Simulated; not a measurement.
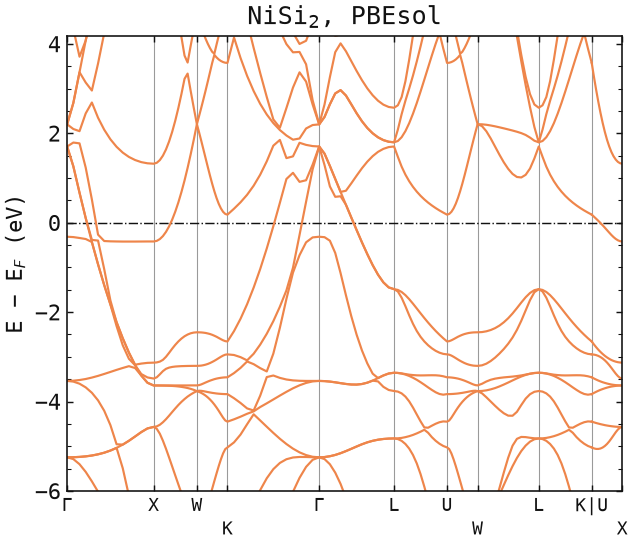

Band structure. Energies are counted from the Fermi level.

What lattice type does the k path imply?

A face-centred cubic lattice: the path Γ–X–W–K–Γ–L–U–W–L–K|U–X runs through the special points of its Brillouin zone.

The input:

```yaml
crystal:
  lattice:
    - [0.0, 2.703, 2.703]
    - [2.703, 0.0, 2.703]
    - [2.703, 2.703, 0.0]
  atoms:
    - { symbol: Ni, position: [0.0, 0.0, 0.0], spin: 1.0 }
    - { symbol: Si, position: [0.75, 0.75, 0.75] }
    - { symbol: Si, position: [0.25, 0.25, 0.25] }
hamiltonian:
  xc: pbesol
  pseudopotentials: { kind: paw }
magnetization:
  spin_polarized: true
kpoints:
  mp_grid: { grid: [9, 9, 9] }
  band_path:
    path:
      - [[0.0, 0.0, 0.0], [0.5, 0.0, 0.5], [0.5, 0.25, 0.75], [0.375, 0.375, 0.75], [0.0, 0.0, 0.0], [0.5, 0.5, 0.5], [0.625, 0.25, 0.625], [0.5, 0.25, 0.75], [0.5, 0.5, 0.5], [0.375, 0.375, 0.75]]
      - [[0.625, 0.25, 0.625], [0.5, 0.0, 0.5]]
    npoints: 14
scf:
  occupations: { method: fermi_dirac, width: 0.05 }
  n_extra_bands: 7
output:
  forces: true
  stress: true
  eigenvalues: true
  fatbands: true
```

System: fluorite-type NiSi$_{2}$, space group Fm-3m (No. 225), 3 atoms in the primitive cell.

Computed with an electronic-structure code: PBEsol, built-in PAW, collinear spin, ferromagnetic start that ends with little or no moment, no spin-orbit coupling, 9×9×9 k mesh, 420 eV cutoff, Fermi-Dirac smearing of 0.05 eV.

Is there a gap at the Fermi level?

A metal: 3 bands cross the Fermi level along this path.

On which lines of the path do bands cross the Fermi level?

Bands cross the Fermi level on Γ–X, X–W, K–Γ, Γ–L and U–X, and not on W–K, L–U, U–W, W–L and L–K.

The PAW data sets were made with another functional.

Timing: the PBEsol band structure behind this (3 atoms in its input) needed 3 s (wall time) on 2 threads of Intel Xeon 6975P-C (Granite Rapids), with a peak memory of 0.41 GiB. Launch command: `dft run input.yaml --threads 2 --pin off --max-ram 5632MiB --backend cpu --events-out ev --progress --plain --runs-dir out`. The host was shared, so the time is rough. The program was a development build.
